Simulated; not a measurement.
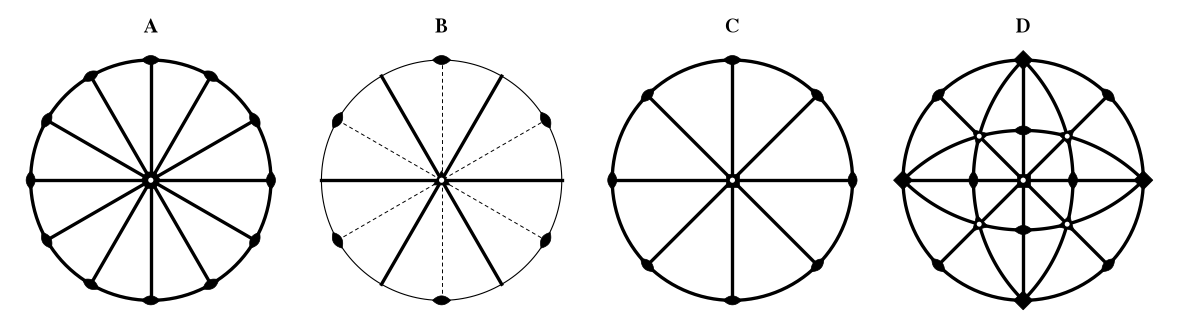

Stereographic projection: heavy lines are mirror planes (a heavy rim: a mirror in the plane of the page); lens, triangle, square and hexagon are 2-, 3-, 4- and 6-fold axes, a lens in an open square is −4, a triangle in an open hexagon −6; thin dashed diameters join the ends of axes that lie in the page; a small open circle marks inversion. Each shows the symmetry elements. The c axis points at the viewer. Computed from the symmetry of the structures below (computed or model cells, partly hypothetical).

Q: Match each stereogram to its crystal.
1. Tl2O, R-3m (No. 166, hexagonal axes)
2. V, No. 230, Ia-3d
3. Hf, P6₃/mmc, No. 194
4. KHF2, I4/mcm, No. 140

A: A is 3 (point group 6/mmm); B is 1 (point group -3m); C is 4 (point group 4/mmm); D is 2 (point group m-3m).

Cost: 4 timed runs behind this (inputs of 2 to 16 atoms) needed 2.5 to 63 s of wall time each, on 1 to 4 threads of Arm Neoverse V2 (where recorded). Some hosts were shared with other jobs. The program was a development build.
